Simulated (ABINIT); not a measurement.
**Run report: HgSe, phonons q calculation (part 2 of 2)**

Continued. System: HgSe (F-43m, 2 atoms in the cell). Method: Kohn-Sham DFT of a periodic cell, PBEsol, PseudoDojo NC SR PBEsol v0.4.1 standard, no spin polarisation (ABINIT 10.8.3); cutoff 1061.24 eV, 4×4×4 k-mesh, fermi-dirac of 0.05 eV. The structure derives from an entry of the Crystallography Open Database. The settings are looser than a standard set-up, so the numbers are not reference values.

Geometry of the input (Å; fractional positions):
```
0.0000  3.0662  3.0662
3.0662  0.0000  3.0662
3.0662  3.0662  0.0000
Hg 0.0000  0.0000  0.0000
Se 0.7500  0.7500  0.7500
```

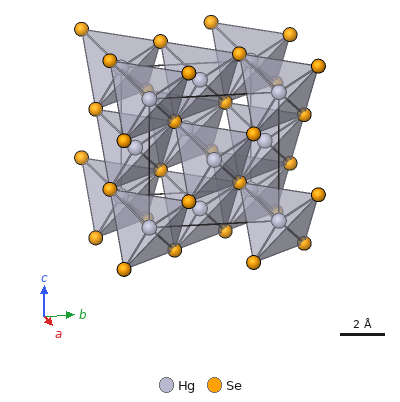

**Figure 1.** The input geometry (polyhedral view of the cell 4 times as large as that of the calculation, set on its symmetry axes, seen slightly off an axis; polyhedra are completed across the faces of the cell).

## Output, continued
```
 cartesian forces (eV/Angstrom) at end:
    1      0.00000000000000     0.00000000000000    -0.00000000000000
    2     -0.00000000000000    -0.00000000000000     0.00000000000000
 frms,max,avg= 1.1439562E-27 1.7922349E-27   0.000E+00  0.000E+00  0.000E+00 e/A
 length scales=  8.194264996677  8.194264996677  8.194264996677 bohr
              =  4.336218293400  4.336218293400  4.336218293400 angstroms
 Fermi (or HOMO) energy (hartree) =   0.16300   Average Vxc (hartree)=  -0.35819
 Eigenvalues (hartree) for nkpt=   8  k points:
 kpt#   1, nband= 25, wtk=  0.01563, kpt=  0.0000  0.0000  0.0000 (reduced coord)
  -4.05191   -2.15137   -2.15137   -2.15137   -1.58328   -1.58328   -1.58328   -1.58315
  -1.58315   -0.32746   -0.09682   -0.09682   -0.09682   -0.07091   -0.07091    0.12201
   0.16173    0.16173    0.16173    0.36178    0.36178    0.36178    0.46537    0.57565
   0.57565
      occupation numbers for kpt#   1
   2.00000    2.00000    2.00000    2.00000    2.00000    2.00000    2.00000    2.00000
   2.00000    2.00000    2.00000    2.00000    2.00000    2.00000    2.00000    2.00000
   1.33360    1.33360    1.33360    0.00000    0.00000    0.00000    0.00000    0.00000
   0.00000
 prteigrs : prtvol=0 or 1, do not print more k-points.

--- !EnergyTerms
iteration_state     : {dtset: 1, }
comment             : Components of total free energy in Hartree
kinetic             :  1.26017729875357E+02
hartree             :  8.91929679411549E+01
xc                  : -5.14004588113173E+01
Ewald energy        : -1.51914680971975E+02
psp_core            :  5.52441711871488E+00
local_psp           : -2.58525577953602E+02
non_local_psp       : -4.65685301133389E+01
internal            : -2.87674132915006E+02
'-kT*entropy'       : -1.09899741957832E-04
total_energy        : -2.87674242814748E+02
total_energy_eV     : -7.82801493425224E+03
band_energy         : -3.78405503884531E+01
...

 Cartesian components of stress tensor (hartree/bohr^3)
  sigma(1 1)= -1.01975300E-05  sigma(3 2)=  0.00000000E+00
  sigma(2 2)= -1.01975300E-05  sigma(3 1)=  0.00000000E+00
  sigma(3 3)= -1.01975300E-05  sigma(2 1)=  0.00000000E+00

-Cartesian components of stress tensor (GPa)         [Pressure=  3.0002E-01 GPa]
- sigma(1 1)= -3.00021692E-01  sigma(3 2)=  0.00000000E+00
- sigma(2 2)= -3.00021692E-01  sigma(3 1)=  0.00000000E+00
- sigma(3 3)= -3.00021692E-01  sigma(2 1)=  0.00000000E+00

================================================================================
== DATASET  2 ==================================================================

--- !DatasetInfo
iteration_state: {dtset: 2, }
dimensions: {natom: 2, nkpt: 64, mband: 25, nsppol: 1, nspinor: 1, nspden: 1, mpw: 4573, }
cutoff_energies: {ecut:  39.0, pawecutdg:  -1.0, }
electrons: {nelect:   3.60000000E+01, charge:   0.00000000E+00, occopt:   3.00000000E+00, tsmear:   1.83747000E-03, }
meta: {optdriver: 1, rfphon: 1, }
...

 mkfilename : getwfk/=0, take file _WFK from output of DATASET   1.

 Real(R)+Recip(G) space primitive vectors, cartesian coordinates (Bohr,Bohr^-1):
 R(1)=  0.0000000  5.7942203  5.7942203  G(1)= -0.0862929  0.0862929  0.0862929
 R(2)=  5.7942203  0.0000000  5.7942203  G(2)=  0.0862929 -0.0862929  0.0862929
 R(3)=  5.7942203  5.7942203  0.0000000  G(3)=  0.0862929  0.0862929 -0.0862929
 Unit cell volume ucvol=  3.8905860E+02 bohr^3
 Angles (23,13,12)=  6.00000000E+01  6.00000000E+01  6.00000000E+01 degrees
 setup1 : take into account q-point for computing boxcut.

 getcut: wavevector=  0.5000  0.5000  0.5000  ngfft=  48  48  48
         ecut(hartree)=     39.000   => boxcut(ratio)=   2.04051
--------------------------------------------------------------------------------

 ==>  initialize data related to q vector <==

 The list of irreducible perturbations for this q vector is:
    1)    idir= 1    ipert=   1
    2)    idir= 1    ipert=   2

================================================================================

 The perturbation idir=   2  ipert=   1 is
 symmetric of a previously calculated perturbation.
 So, its SCF calculation is not needed.

 The perturbation idir=   3  ipert=   1 is
 symmetric of a previously calculated perturbation.
 So, its SCF calculation is not needed.

 The perturbation idir=   2  ipert=   2 is
 symmetric of a previously calculated perturbation.
 So, its SCF calculation is not needed.

 The perturbation idir=   3  ipert=   2 is
 symmetric of a previously calculated perturbation.
 So, its SCF calculation is not needed.

--------------------------------------------------------------------------------
 Perturbation wavevector (in red.coord.)   0.500000  0.500000  0.500000
 Perturbation : displacement of atom   1   along direction   1
 Found     2 symmetries that leave the perturbation invariant.
 symkpt : the number of k-points, thanks to the symmetries,
 is reduced to    40 .

--------------------------------------------------------------------------------

--------------------------------------------------------------------------------

 dfpt_looppert : total number of electrons, from k and k+q
  fully or partially occupied states are    3.600000E+01 and    3.600000E+01.
 Initialisation of the first-order wave-functions :
  ireadwf=   0

--- !BeginCycle
iteration_state: {dtset: 2, }
solver: {iscf: 7, nstep: 80, nline: 4, wfoptalg: 0, }
tolerances: {tolvrs: 1.00E-09, }
...

     iter   2DEtotal(Ha)        deltaE(Ha) residm    vres2
-ETOT  1   9.2550494410668     -1.077E+04 1.854E+01 4.354E+04
 ETOT  2   3.7199214141335     -5.535E+00 6.153E-02 1.591E+03
 ETOT  3   3.6159154201530     -1.040E-01 2.076E-03 1.572E+03
 ETOT  4   3.5480498795466     -6.787E-02 1.412E-03 1.516E+02
 ETOT  5   3.5426405303449     -5.409E-03 3.636E-04 4.804E+00
 ETOT  6   3.5423594413230     -2.811E-04 3.428E-05 1.090E+00
 ETOT  7   3.5422805367059     -7.890E-05 2.751E-06 1.415E-01
 ETOT  8   3.5422686173958     -1.192E-05 2.650E-07 5.581E-03
 ETOT  9   3.5422682101769     -4.072E-07 3.626E-08 6.226E-04
 ETOT 10   3.5422681822863     -2.789E-08 1.697E-09 3.507E-05
 ETOT 11   3.5422681804000     -1.886E-09 2.394E-10 5.173E-06
 ETOT 12   3.5422681802654     -1.346E-10 9.297E-12 1.032E-06
 ETOT 13   3.5422681804928      2.274E-10 1.561E-12 1.427E-07
 ETOT 14   3.5422681809403      4.475E-10 2.666E-13 6.182E-09
 ETOT 15   3.5422681808093     -1.310E-10 3.223E-14 1.575E-09
 ETOT 16   3.5422681801690     -6.403E-10 1.033E-15 6.107E-10

 At SCF step   16       vres2   =  6.11E-10 < tolvrs=  1.00E-09 =>converged.
================================================================================

 ----iterations are completed or convergence reached----

 Mean square residual over all n,k,spin=   40.802E-18; max=  10.329E-16

 2DEtotal=    0.3542268180E+01 Ha. Also 2DEtotal=    0.963900276374E+02 eV
    (2DErelax=   -1.0770729397E+04 Ha. 2DEnonrelax=    1.0774271665E+04 Ha)
    (  non-var. 2DEtotal :    3.5422656321E+00 Ha)

--------------------------------------------------------------------------------
 Perturbation wavevector (in red.coord.)   0.500000  0.500000  0.500000
 Perturbation : displacement of atom   2   along direction   1
 Found     2 symmetries that leave the perturbation invariant.
 symkpt : the number of k-points, thanks to the symmetries,
 is reduced to    40 .

--------------------------------------------------------------------------------

--------------------------------------------------------------------------------

 dfpt_looppert : total number of electrons, from k and k+q
  fully or partially occupied states are    3.600000E+01 and    3.600000E+01.
 Initialisation of the first-order wave-functions :
  ireadwf=   0

--- !BeginCycle
iteration_state: {dtset: 2, }
solver: {iscf: 7, nstep: 80, nline: 4, wfoptalg: 0, }
tolerances: {tolvrs: 1.00E-09, }
...

     iter   2DEtotal(Ha)        deltaE(Ha) residm    vres2
-ETOT  1   14.649636131835     -6.521E+04 7.995E+01 2.367E+03
 ETOT  2   5.2038145422189     -9.446E+00 6.243E-02 3.833E+02
 ETOT  3   5.1740154247668     -2.980E-02 1.247E-03 1.387E+02
 ETOT  4   5.1666681469210     -7.347E-03 1.037E-04 2.952E+01
 ETOT  5   5.1652033242494     -1.465E-03 2.009E-05 3.147E+00
 ETOT  6   5.1650945506622     -1.088E-04 4.980E-06 7.405E-01
 ETOT  7   5.1650537614182     -4.079E-05 1.027E-06 1.308E-02
 ETOT  8   5.1650532748749     -4.865E-07 9.342E-08 9.808E-04
 ETOT  9   5.1650531998962     -7.498E-08 5.652E-09 6.148E-04
 ETOT 10   5.1650531740083     -2.589E-08 1.229E-09 4.628E-05
 ETOT 11   5.1650531721239     -1.884E-09 1.790E-10 1.222E-06
 ETOT 12   5.1650531720875     -3.638E-11 6.284E-12 1.100E-07
 ETOT 13   5.1650531721893      1.019E-10 8.683E-13 4.273E-09
 ETOT 14   5.1650531719565     -2.328E-10 7.724E-14 5.076E-10

 At SCF step   14       vres2   =  5.08E-10 < tolvrs=  1.00E-09 =>converged.
================================================================================

 ----iterations are completed or convergence reached----

 Mean square residual over all n,k,spin=   86.248E-17; max=  77.236E-15

 2DEtotal=    0.5165053172E+01 Ha. Also 2DEtotal=    0.140548256843E+03 eV
    (2DErelax=   -6.5216518563E+04 Ha. 2DEnonrelax=    6.5221683616E+04 Ha)
    (  non-var. 2DEtotal :    5.1650561367E+00 Ha)

================================================================================

 ---- first-order wavefunction calculations are completed ----

 ==> Compute Derivative Database <==

  Dynamical matrix, in cartesian coordinates,
   if specified in the inputs, asr has been imposed
     j1       j2             matrix element
  dir pert dir pert     real part    imaginary part

   1    1   1    1         0.0430152636         0.0000055246
   1    1   2    1         0.0097394311        -0.0000055246
   1    1   3    1         0.0097394311        -0.0000055246
   1    1   1    2        -0.0180925761        -0.0000025128
   1    1   2    2         0.0206137140         0.0000011279
   1    1   3    2         0.0206137140         0.0000011279

   2    1   1    1         0.0097394311        -0.0000055246
   2    1   2    1         0.0430152636         0.0000055246
   2    1   3    1         0.0097394311        -0.0000055246
   2    1   1    2         0.0206137140         0.0000011279
   2    1   2    2        -0.0180925761        -0.0000025128
   2    1   3    2         0.0206137140         0.0000011279

   3    1   1    1         0.0097394311        -0.0000055246
   3    1   2    1         0.0097394311        -0.0000055246
   3    1   3    1         0.0430152636         0.0000055246
   3    1   1    2         0.0206137140         0.0000011279
   3    1   2    2         0.0206137140         0.0000011279
   3    1   3    2        -0.0180925761        -0.0000025128

   1    2   1    1        -0.0180928724         0.0000034975
   1    2   2    1         0.0206138578        -0.0000021122
   1    2   3    1         0.0206138578        -0.0000021122
   1    2   1    2         0.0638720997        -0.0000002597
   1    2   2    2         0.0130506916         0.0000002597
   1    2   3    2         0.0130506916         0.0000002597

   2    2   1    1         0.0206138578        -0.0000021122
   2    2   2    1        -0.0180928724         0.0000034975
   2    2   3    1         0.0206138578        -0.0000021122
   2    2   1    2         0.0130506916         0.0000002597
   2    2   2    2         0.0638720997        -0.0000002597
   2    2   3    2         0.0130506916         0.0000002597

   3    2   1    1         0.0206138578        -0.0000021122
   3    2   2    1         0.0206138578        -0.0000021122
   3    2   3    1        -0.0180928724         0.0000034975
   3    2   1    2         0.0130506916         0.0000002597
   3    2   2    2         0.0130506916         0.0000002597
   3    2   3    2         0.0638720997        -0.0000002597

  Phonon wavevector (reduced coordinates) :  0.50000  0.50000  0.50000
 Phonon energies in Hartree :
   9.172782E-05  9.172782E-05  3.866875E-04  6.600568E-04  6.600568E-04
   8.040401E-04
 Phonon frequencies in cm-1    :
   2.013193E+01  2.013193E+01  8.486810E+01  1.448657E+02  1.448657E+02
   1.764664E+02

== END DATASET(S) ==============================================================
================================================================================

 -outvars: echo values of variables after computation  --------
            acell      8.1942649967E+00  8.1942649967E+00  8.1942649967E+00 Bohr
           etotal1    -2.8767424281E+02
           etotal2     5.1650531720E+00
            fcart1     1.1617806462E-29  1.1617806462E-29 -3.4853419386E-29
                      -1.1617806462E-29 -1.1617806462E-29  3.4853419386E-29
            fcart2     0.0000000000E+00  0.0000000000E+00  0.0000000000E+00
                       0.0000000000E+00  0.0000000000E+00  0.0000000000E+00
            rprim      0.0000000000E+00  7.0710678120E-01  7.0710678120E-01
                       7.0710678120E-01  0.0000000000E+00  7.0710678120E-01
                       7.0710678120E-01  7.0710678120E-01  0.0000000000E+00
           strten1    -1.0197530027E-05 -1.0197530027E-05 -1.0197530027E-05
                       0.0000000000E+00  0.0000000000E+00  0.0000000000E+00
           strten2     0.0000000000E+00  0.0000000000E+00  0.0000000000E+00
                       0.0000000000E+00  0.0000000000E+00  0.0000000000E+00
           xangst      0.0000000000E+00  0.0000000000E+00  0.0000000000E+00
                       4.5992540400E+00  4.5992540400E+00  4.5992540400E+00
             xred      0.0000000000E+00  0.0000000000E+00  0.0000000000E+00
                       7.5000000000E-01  7.5000000000E-01  7.5000000000E-01
 Calculation completed.
```

## Summary

- outcome: converged
- space group (tolerance 0.01 Å): F-43m (216)
- electrons treated: 36
- free energy: −7828.0149 eV
- Fermi energy: 4.436 eV
- gap on the k-point mesh: none (metallic)
- pressure: 0.30 GPa
- largest force (length of the vector): under 0.001 eV/Å

## Remarks

The settings depart from the standard set-up of this series, which can bear on the numbers. Also noted for this run: chneut/=0 not allowed with q/=0 => chneut reset to 0 locally; asr/=0 not allowed with q/=0 => asr reset to 0 locally. Points of doubt noted for this run: k mesh coarse for metal response. Spin–orbit coupling is left out, which matters for Hg.

Hardware used: one thread of Arm Neoverse V1. The host was shared with other jobs.
